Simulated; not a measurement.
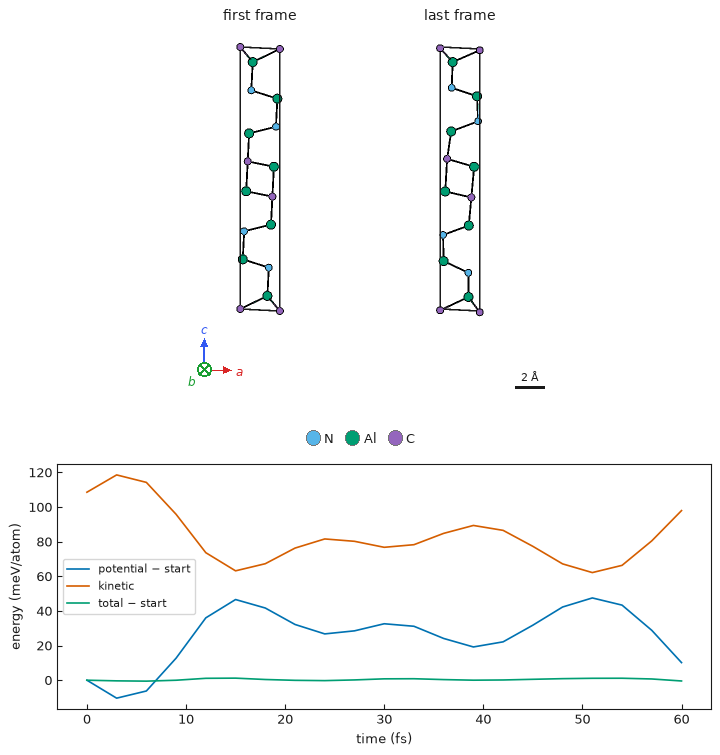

A Born-Oppenheimer molecular dynamics run of a 15-atom cell of Al$_{8}$C$_{3}$N$_{4}$ (set up in R-3m), 60 fs long. Style: ball-and-stick. Shown: the simulation cell, along the b axis. Bonds to atoms that aren't drawn are left out.

The calculation used DFT, PAW plane waves, PBE. Set-up: plane-wave cutoff 420 eV; k-point mesh 5 × 5 × 1; Fermi-Dirac smearing 0.1 eV; constant energy (NVE); velocities drawn for 900 K; time step 3 fs.

**Check the integration.**

The total energy stays between −0.55 and 1.2 meV per atom of its start. A straight-line fit has a slope that amounts to +0.6 meV per atom over 60 fs (0.7 % of the mean kinetic energy), and the ripple about it is 3.3 % of the kinetic energy's fluctuation. With a drift under 2 % and a ripple under 7 %, the integration is accurate. Over the second half the temperature averages 654 K (spread ±85 K). The potential energy in the second half lies on average 30.3 meV per atom above the first frame.

Limits of the set-up: the k-point mesh may be coarse for a cell with partly filled bands.

Cost: 71 s on 2 threads of Arm Neoverse V2 (shared host), peak memory 0.45 GiB.
